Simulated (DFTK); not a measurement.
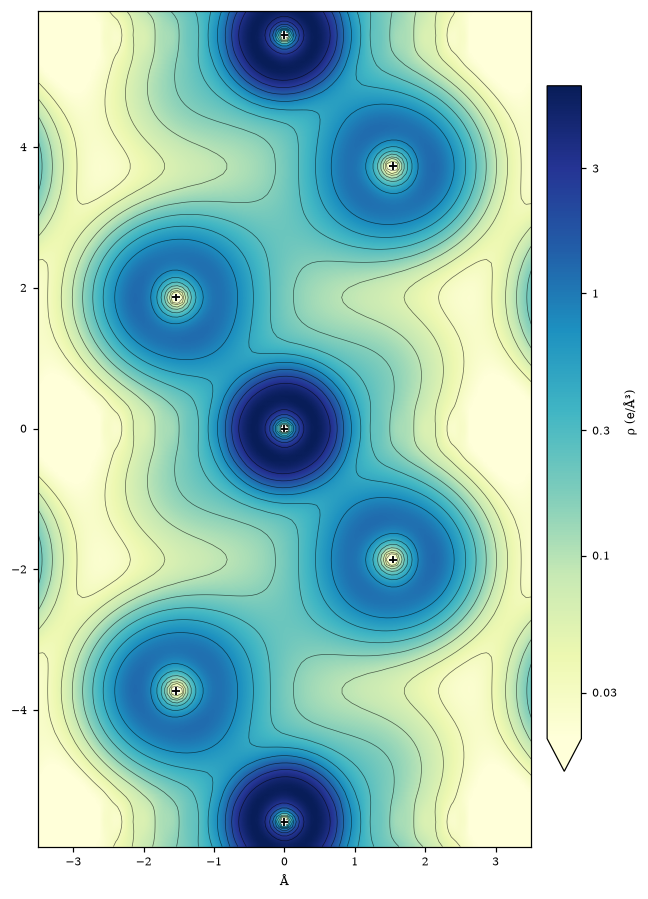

The valence electron density on a plane through atoms (crosses mark nuclei in the plane).

These are results of Kohn-Sham DFT of a periodic cell, PBE, dojo.nc.sr.PBE.v0_4_1.standard.upf (DFTK), not measurements.

Candidates:
A. ScF₃, a = 4.01 Å, b = 4.01 Å, c = 4.01 Å, α = 90.00°, β = 90.00°, γ = 90.00°. Space group Pm-3m; computed pressure about 3 GPa in this cell.
B. MoS₂, a = 3.23 Å, b = 3.23 Å, c = 6.31 Å, α = 90.00°, β = 90.00°, γ = 120.00°. Space group P-3m1; a structure from a database of computed crystals, not necessarily the ambient phase.

### Which system is this?

Candidate B: MoS₂ on the (110) plane of the conventional cell, which holds Mo and S. Mo–S (2.42 Å): the density is about 0.56 e/Å³ at the midpoint.

Of two timed runs behind this (PBE single point), the shorter took 3.2 min of wall time and the longer 5.2 min, on one thread of AMD EPYC 7R43 (Zen 3) or Intel Xeon Platinum 8375C (Ice Lake). Shared hosts.
